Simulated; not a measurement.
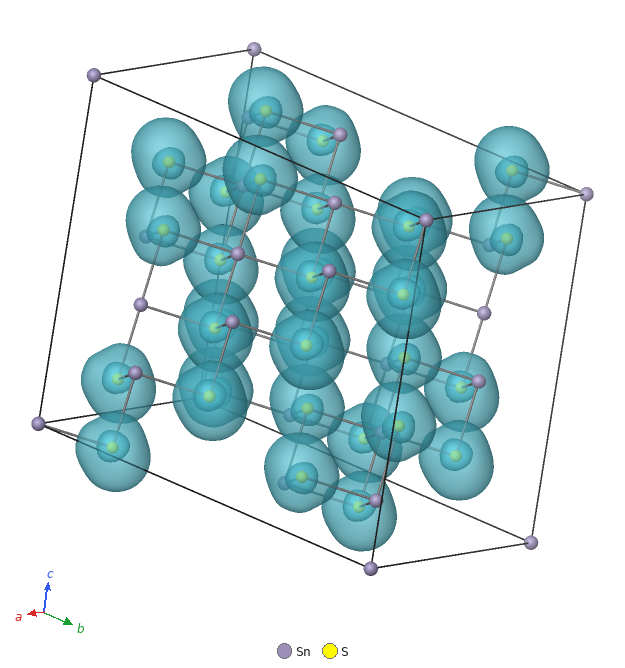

SnS₂. Isosurface of the ELF at 0.7 (cyan), seen at an oblique angle. Only the valence region is drawn (cores and ρ < 0.01 e/Å³ removed). Sticks mark near contacts.

Space group P-3m1; a cell that goes back to a database of computed crystals (as listed there, or changed since), not necessarily the ambient phase.

Theory: DFT PBE, scalar-relativistic, plane waves, PAW.

```
Sn S
1.0
    -9.25781   -3.20700   -6.82768
    -1.85156    9.62100    6.82768
     9.25781    3.20700   -6.82768
Sn S
16 32
Direct
  0.75000 0.12500 0.37500
  0.50000 0.50000 0.00000
  0.75000 0.87500 0.12500
  0.50000 0.00000 0.50000
  0.00000 0.00000 0.00000
  0.75000 0.37500 0.62500
  0.25000 0.37500 0.12500
  0.50000 0.75000 0.25000
  0.50000 0.25000 0.75000
  0.00000 0.25000 0.25000
  0.75000 0.62500 0.87500
  0.25000 0.62500 0.37500
  0.25000 0.12500 0.87500
  0.00000 0.50000 0.50000
  0.25000 0.87500 0.62500
  0.00000 0.75000 0.75000
  0.72511 0.33333 0.39178
  0.47511 0.70833 0.01678
  0.72511 0.08333 0.14178
  0.47511 0.20833 0.51678
  0.97511 0.20833 0.01678
  0.72511 0.58333 0.64178
  0.22511 0.58333 0.14178
  0.47511 0.95833 0.26678
  0.47511 0.45833 0.76678
  0.97511 0.45833 0.26678
  0.72511 0.83333 0.89178
  0.22511 0.83333 0.39178
  0.22511 0.33333 0.89178
  0.97511 0.70833 0.51678
  0.22511 0.08333 0.64178
  0.97511 0.95833 0.76678
  0.27489 0.16667 0.10822
  0.02489 0.54167 0.73322
  0.27489 0.91667 0.85822
  0.02489 0.04167 0.23322
  0.52489 0.04167 0.73322
  0.27489 0.41667 0.35822
  0.77489 0.41667 0.85822
  0.02489 0.79167 0.98322
  0.02489 0.29167 0.48322
  0.52489 0.29167 0.98322
  0.27489 0.66667 0.60822
  0.77489 0.66667 0.10822
  0.77489 0.16667 0.60822
  0.52489 0.54167 0.23322
  0.77489 0.91667 0.35822
  0.52489 0.79167 0.48322
```

### Identify the bonds, lone pairs and shells in this picture.

The surface consists of 32 regions wrapped around S (the valence shell of each), counted in one cell of 48 atoms. Any copies at cell faces, edges or corners count once. Profiles from the grid: Sn–S (2.60 Å): the ELF peaks at about 0.85 in the valence shell of S, 0.8 Å from its nucleus, and is about 0.55 at the midpoint.

Cost: a run of the PBE single point behind this (48 atoms in its input) took 53 s (wall time) on 4 threads of Arm Neoverse V1, with a peak memory of 4.8 GiB. Command: `dft run input.yaml --threads 4 --pin off --max-ram 6144MiB --backend cpu --events-out ev --progress --plain --runs-dir out`. The host was shared, and the program was a development build.
